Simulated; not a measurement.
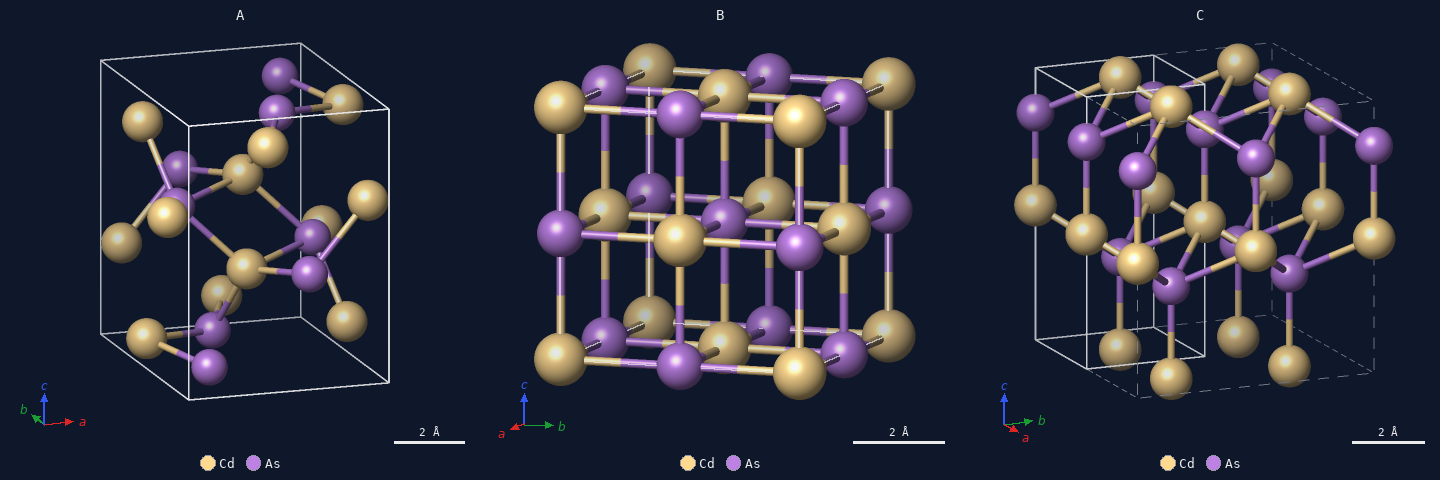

Three structures of CdAs, each relaxed to rest (conventional cells in solid outline, small ones repeated, each panel with its own scale). Method: DFT PBE, scalar-relativistic, plane waves, PAW, without spin polarisation.

Give the type and space group of each panel.

Answer. A: 16 atoms a cell on a primitive orthorhombic lattice, Pbca; B: rock salt (NaCl type), Fm-3m; C: 4 atoms a cell on a body-centred tetragonal lattice, I4mm.

Which of these is lowest in energy, and how far above it do the others lie?

Answer. A, then C (+187 meV/atom) and B (+201 meV/atom), energies at zero smearing.

Collect the results in a table.

Answer.
| panel | structure | E − E(lowest) (meV/atom) | volume (Å³/atom) | gap (eV) |
| --- | --- | --- | --- | --- |
| A | Pbca | 0 | 24.7 | 0.17 |
| C | I4mm | 187 | 25.1 | metal |
| B | Fm-3m | 201 | 22.6 | metal |

Some of these may be structure types tried for this composition rather than known phases, and the most stable form need not be among them. Gaps are taken on the k-mesh, the band path or extra points of each run.

Time and hardware: 3 timed runs behind this (PBE cell relaxation; inputs of 2 to 16 atoms) took 12 s to 18 min of wall time each, on one thread of various Intel Xeon processors. The hosts were shared with other jobs. The program was a development build.
